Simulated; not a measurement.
Start from this file.

```yaml
crystal:
  lattice:
    - [5.44145, 0.00000, 0.00000]
    - [0.00000, 5.44145, 0.00000]
    - [0.00000, 0.00000, 5.44145]
  atoms:
    - { symbol: Tb, position: [0.00000, 0.00000, 0.00000] }
    - { symbol: S, position: [0.50000, 0.00000, 0.00000] }
    - { symbol: Tb, position: [0.00000, 0.50000, 0.50000] }
    - { symbol: S, position: [0.50000, 0.50000, 0.50000] }
    - { symbol: Tb, position: [0.50000, 0.00000, 0.50000] }
    - { symbol: S, position: [0.00000, 0.00000, 0.50000] }
    - { symbol: Tb, position: [0.50000, 0.50000, 0.00000] }
    - { symbol: S, position: [0.00000, 0.50000, 0.00000] }
```

Question: What crystal do these data define?

Answer: Its composition is TbS. The structure has Fm-3m (No. 225) symmetry and a face-centred cubic lattice. The arrangement is known as rock salt (NaCl type). One cell contains 4 Tb, 4 S, 8 atoms in all. The polyhedra are TbS6 octahedra; they share corners and edges. Around each Tb lie six S in an octahedral arrangement at 2.72 Å. S is surrounded by six Tb in an octahedral arrangement at 2.72 Å. The bonds build a three-dimensional framework.

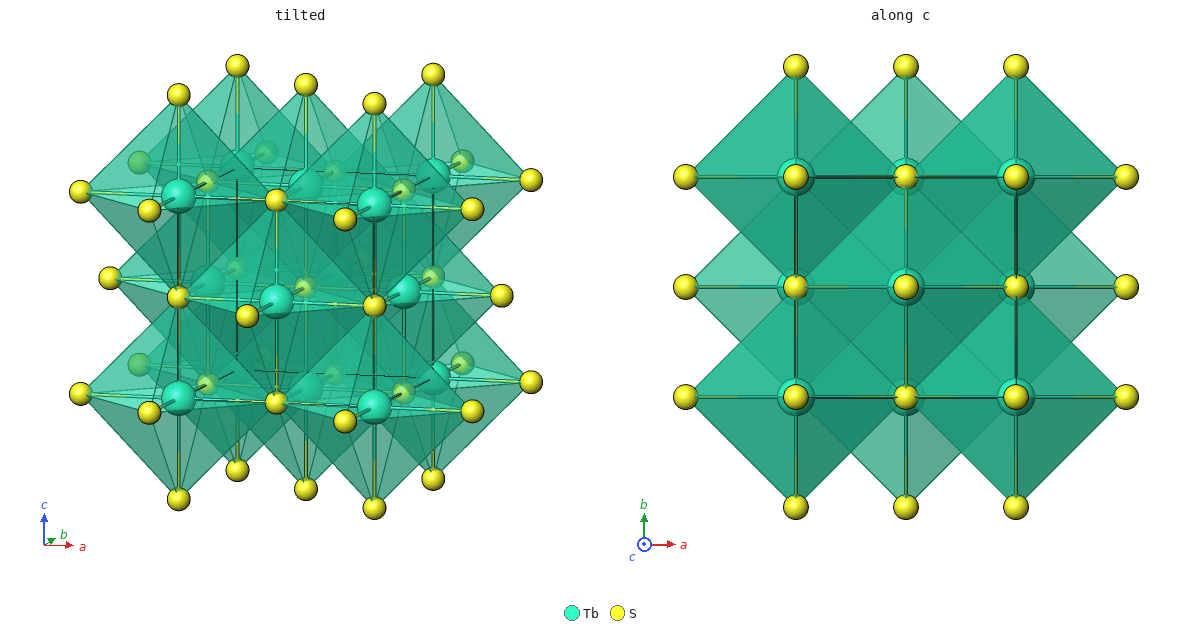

Polyhedral drawing of the structure, looking slightly off an axis and along the c axis. The conventional unit cell is outlined; an atom on or near a face, edge or corner is repeated at each equivalent position. A few atoms beyond the faces are included.

The model was built from a structure as deposited in the Crystallography Open Database. The cell was then strained or its atoms displaced on purpose. It went into a calculation with the program.

At this level of theory the cell isn't at rest (compressed, at 7 GPa), so its distances can differ from those at equilibrium, the more so the softer the solid.

The run behind this (2 atoms in its input) took 2.7 min (wall time) on one thread (processor not recorded). The program was a development build.
